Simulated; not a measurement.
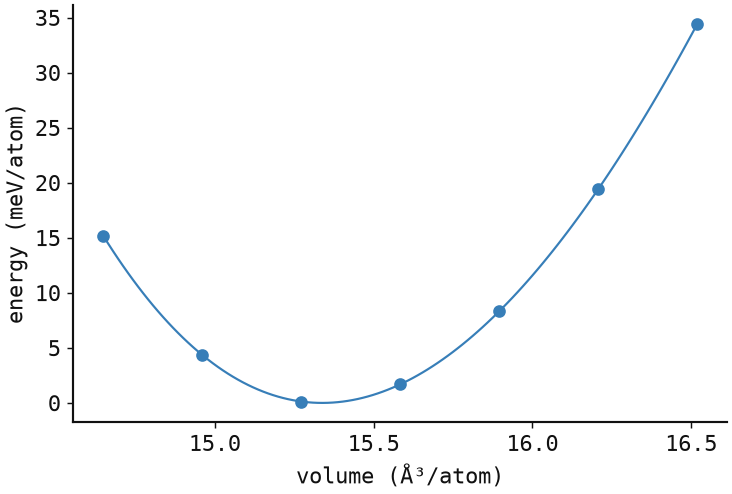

The picture above shows the energy against volume for ZnAu, space group Pm-3m (No. 221).

Structure:
```cif
data_structure
_symmetry_space_group_name_H-M 'P 1'
_symmetry_Int_Tables_number 1
_cell_length_a 3.1470
_cell_length_b 3.1470
_cell_length_c 3.1470
_cell_angle_alpha 90.000
_cell_angle_beta 90.000
_cell_angle_gamma 90.000
_cell_volume 31.17
loop_
_atom_site_label
_atom_site_type_symbol
_atom_site_fract_x
_atom_site_fract_y
_atom_site_fract_z
_atom_site_occupancy
Au1 Au 0.00000 0.00000 0.00000 1
Zn1 Zn 0.50000 0.50000 0.50000 1
```

Calculation: plane-wave DFT, no spin polarisation; energies at scaled volumes of the given cell, shape and fractions fixed, counted from the fit's minimum, third-order Birch-Murnaghan fit. Level: PBEsol.

- k mesh: 8×8×8
- occupations: Fermi–Dirac
- smearing width: 0.05 eV
- potentials: built-in PAW
- wave cutoff: 420 eV
- density cutoff: 1680 eV

This calculation gives: equilibrium volume 15.34 Å³/atom and bulk modulus 142 GPa.

Now Zn is replaced by Mg on all its sites, which gives MgAu in the same structure. What happens?

The equilibrium volume rises from 15.34 to 17.36 Å³/atom (+13 %) and the bulk modulus falls from 142 to 91 GPa (−36 %).

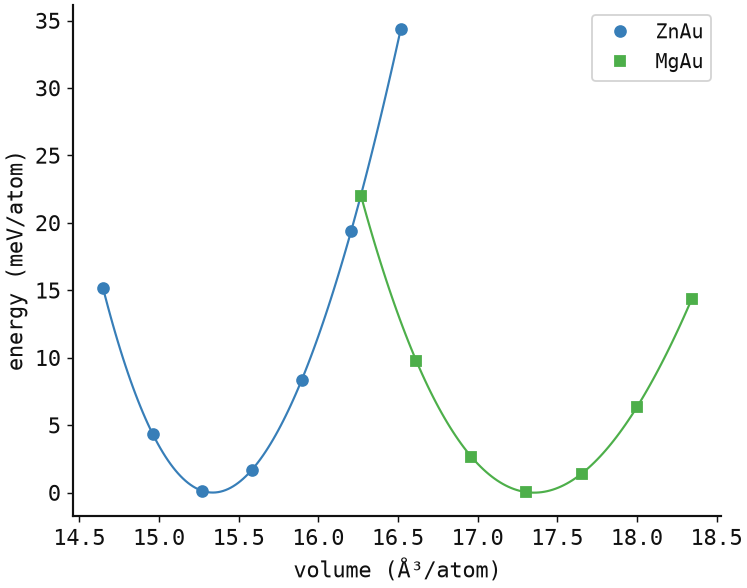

The two results together.

For both, limits of the calculation: spin-orbit coupling left out, heavy elements.

V0 and the bulk modulus come from third-order Birch–Murnaghan fits.

Cost: of two timed runs behind this (PBEsol equation of state; inputs of 2 atoms), the shorter took 7.1 s of wall time and the longer 9.1 s, on 2 threads of Arm Neoverse V1 or Intel Xeon Platinum 8259CL (Skylake/Cascade Lake). The hosts were shared with other jobs. The program was a development build.
